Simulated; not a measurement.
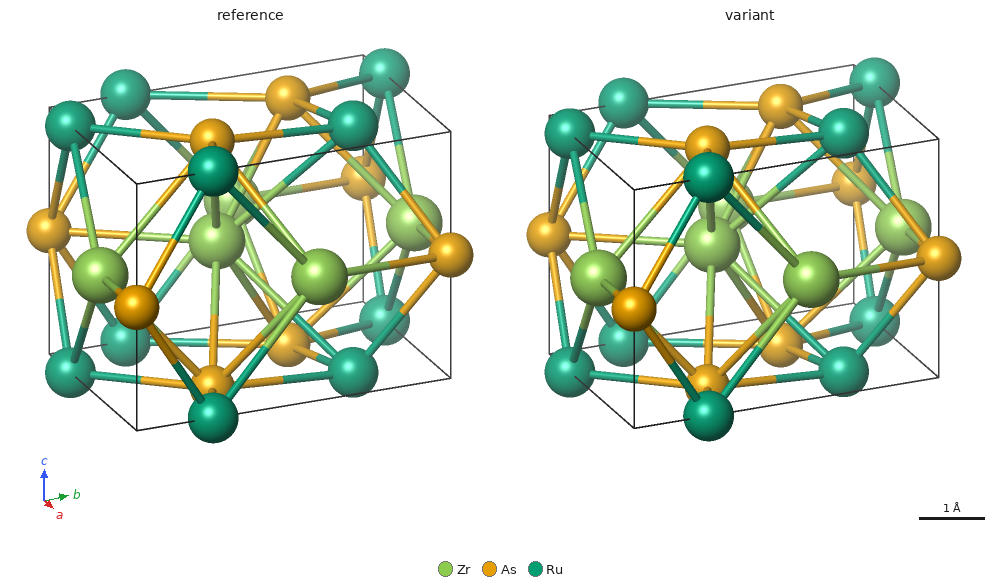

Left: solid ZrAsRu (set up in P-62m). Right: the same structure after one change, at the same scale. Style: ball-and-stick. Shown: the cell of the calculation, slightly off an axis.

Theory: DFT PBEsol, scalar-relativistic, plane waves, PAW. Set-up: plane-wave cutoff 420 eV; k-point mesh 6 × 6 × 10; occupations gaussian; smearing width 0.1 eV; no spin polarisation.

> What was changed?

The volume is changed by −9.0 %. The cell's shape and the atoms are relaxed at that volume.

> How do the computed properties respond?

It costs 99.7 meV per atom. The pressure goes from 0.0 to 24.1 GPa. The volume changes by −9.0 %, with a = b 6.550 → 6.354 Å (−3.0 %), c 3.892 → 3.764 Å (−3.3 %). The largest moves relative to the cell, 0.006 Å, are those of Ru atoms. Largest moves by element: Ru 0.006 Å, Zr 0.004 Å. As stays in place. Among the bonded contacts that change: Ru–Zr 2.951 → 2.852 Å, As–Zr 2.766 → 2.679 Å, As–Ru 2.530 → 2.450 Å, As–Zr 2.736 → 2.658 Å. The space group stays P-62m (No. 189).

Wall time of the runs with 9 atoms in the input: PBEsol fixed-volume relaxation, 1.9 min on 2 threads of Arm Neoverse V1; PBEsol single point, 3.3 min on 2 threads of Arm Neoverse V2. This isn't a like-for-like benchmark. The hosts were shared with other jobs. The program was a development build.
